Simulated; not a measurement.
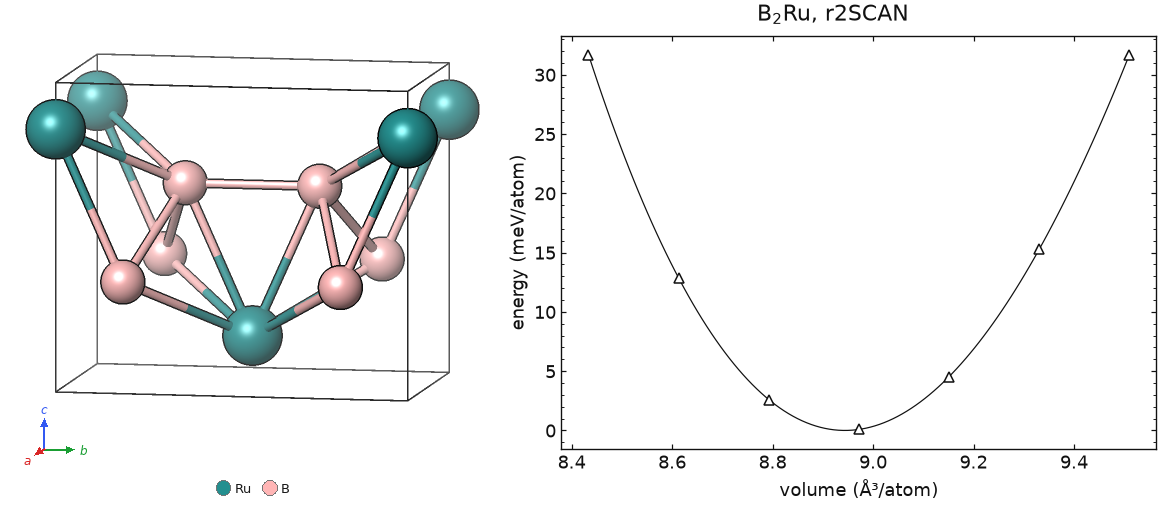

The picture above shows the energy against volume for B₂Ru, space group Pmmn (No. 59). The conventional cell is drawn beside the plot.

Structure:
```yaml
crystal:
  lattice:
    - [2.86500, 0.00000, 0.00000]
    - [0.00000, 4.64500, 0.00000]
    - [0.00000, 0.00000, 4.04500]
  atoms:
    - { symbol: Ru, position: [0.50000, 0.50000, 0.15080] }
    - { symbol: Ru, position: [0.00000, 0.00000, 0.84920] }
    - { symbol: B, position: [0.50000, 0.69100, 0.63900] }
    - { symbol: B, position: [0.50000, 0.30900, 0.63900] }
    - { symbol: B, position: [0.00000, 0.19100, 0.36100] }
    - { symbol: B, position: [0.00000, 0.80900, 0.36100] }
```

Calculation: plane-wave DFT, no spin polarisation; energies at scaled volumes of the given cell, shape and fractions fixed, counted from the fit's minimum, third-order Birch-Murnaghan fit. Level: r2SCAN.

```
       setting        value
        k mesh        9×6×7
   occupations  Fermi–Dirac
smearing width      0.05 eV
    potentials   built-in PAW
   wave cutoff       500 eV
density cutoff      2000 eV
```

This calculation gives: equilibrium volume 8.94 Å³/atom and bulk modulus 315 GPa.

Now the level changes from r2SCAN to LDA. The second calculation uses wave cutoff 420.0 eV. How do these quantities change?

The equilibrium volume falls from 8.94 to 8.68 Å³/atom (−2.9 %) and the bulk modulus rises from 315 to 334 GPa (+6.0 %).

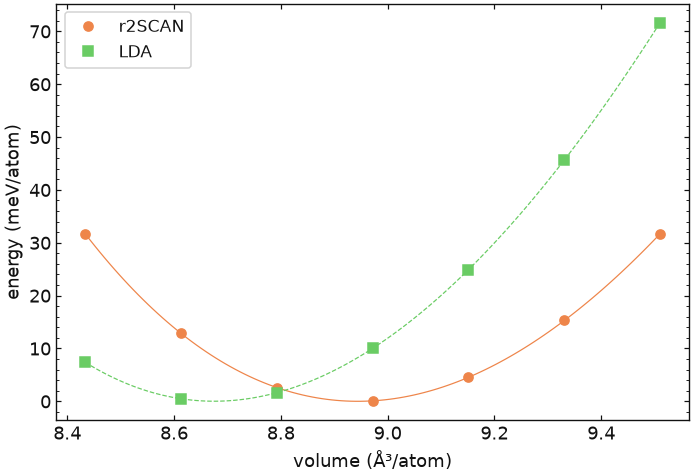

The two results together.

For both, limits of the calculation: the atomic fractions, and in a volume scan the shape, are frozen while scaling, which makes layered, chain and framework solids too stiff.

V0 and the bulk modulus come from third-order Birch–Murnaghan fits.

Wall time of the runs with 6 atoms in the input: LDA single point (7 runs), 3.6 to 6.6 s each; r2SCAN single point (7 runs), 8.7 to 12 s each; LDA equation of state, 31 s; r2SCAN equation of state, 70 s. They ran on one thread of Intel Xeon at 2.3 GHz. The times give a sense of scale, and aren't a controlled comparison. The hosts were shared, so the times are rough. The program was a development build.
